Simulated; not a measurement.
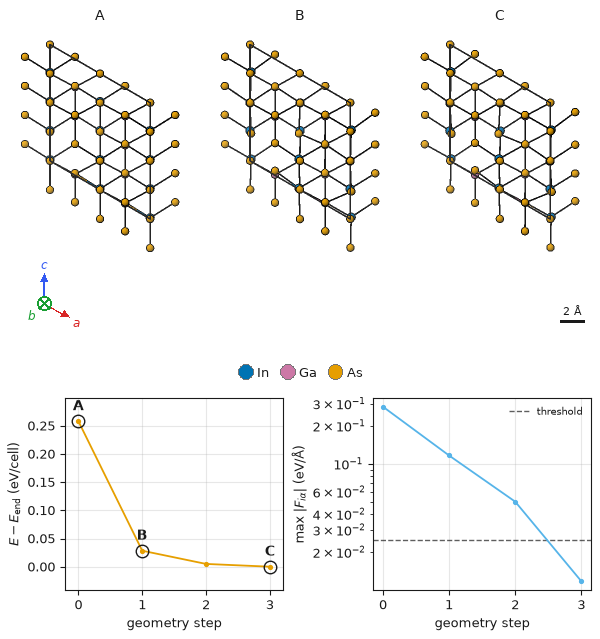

Frames of a relaxation of a defect cell of composition In8Ga7As16, marked on the history of the run. Style: ball-and-stick. Shown: the cell of the calculation (origin shifted), along the b axis.

Case: Ga vacancy (site b), charge +0, atoms relaxed at the host's cell.

Computed with DFT PBE, scalar-relativistic, plane waves, PAW. Settings: plane-wave cutoff 420 eV; k-point mesh 3 × 3 × 3; occupations gaussian; smearing width 0.1 eV; no spin polarisation; atoms relaxed in a fixed cell; force threshold 0.025 eV/Å; at most 45 steps.

Question: Describe the path.

Answer: The largest moves, 0.24 Å, are those of As atoms. Largest moves by element: As 0.24 Å, In 0.12 Å, Ga 0.06 Å. The lattice vectors keep their values. Among the contacts that change: As–In 2.653 → 2.683 Å, As–Ga 2.519 → 2.494 Å, As–Ga 2.519 → 2.539 Å. Bond angles that change, for instance: As–Ga–As 113.3° → 120.6°, In–As–In 105.0° → 98.4°, As–In–As 111.8° → 118.1°. After 3 geometry steps the energy has fallen by 0.258 eV per cell of the calculation. Largest force component: 0.28 eV/Å at the start, 0.012 eV/Å at the end. From step 0 to 1: As atoms move most (0.19 Å), energy −0.230 eV per cell of the calculation. From step 1 to 3: As atoms move most (0.05 Å), energy −28.3 meV per cell of the calculation.

| step | E − E(0), meV/atom | largest force component, eV/Å |
| --- | --- | --- |
| 0 | 0.00 | 0.2838 |
| 1 | -7.40 | 0.1165 |
| 2 | -8.16 | 0.0502 |
| 3 | -8.32 | 0.0117 |

Run time: the PBE relaxation behind this (31 atoms in its input) needed 4.9 min (wall time) on 4 threads of Arm Neoverse V2, with a peak memory of 4.4 GiB. The command was `dft run input.yaml --threads 4 --pin off --max-ram 10240MiB --backend cpu --events-out ev --progress --plain --runs-dir out`. The machine was shared, and the program was a development build.
